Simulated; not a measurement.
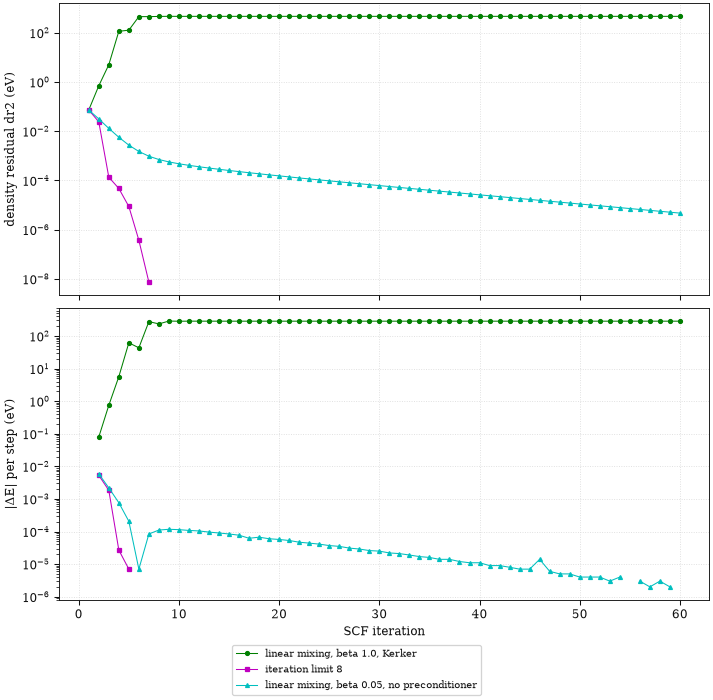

Several SCF runs on one cell, each with SCF settings of its own.
- system: CeS (Fm-3m, 2 atoms in the cell)
- method: DFT, PBE, PAW, plane waves, scalar-relativistic; cutoff 420 eV, 7×7×7 k-mesh, Fermi–Dirac smearing of 0.05 eV, no spin polarisation
All start from atomic densities corrected by a trained network.

**Which runs converged, and in how many iterations?**

“iteration limit 8” converged in 7 iterations. “linear mixing, beta 1.0, Kerker” stopped unconverged after 60 (the residual grew by about 4 orders of magnitude and ended in a two-step oscillation). “linear mixing, beta 0.05, no preconditioner” stopped unconverged after 60 (slow but unfinished convergence).

Cost: 3 timed runs behind this (inputs of 2 atoms; 2 unconverged or failed) lasted 1.2 to 12 s of wall time each, on 2 threads of Arm Neoverse N1. The hosts were shared, and the program was a development build.
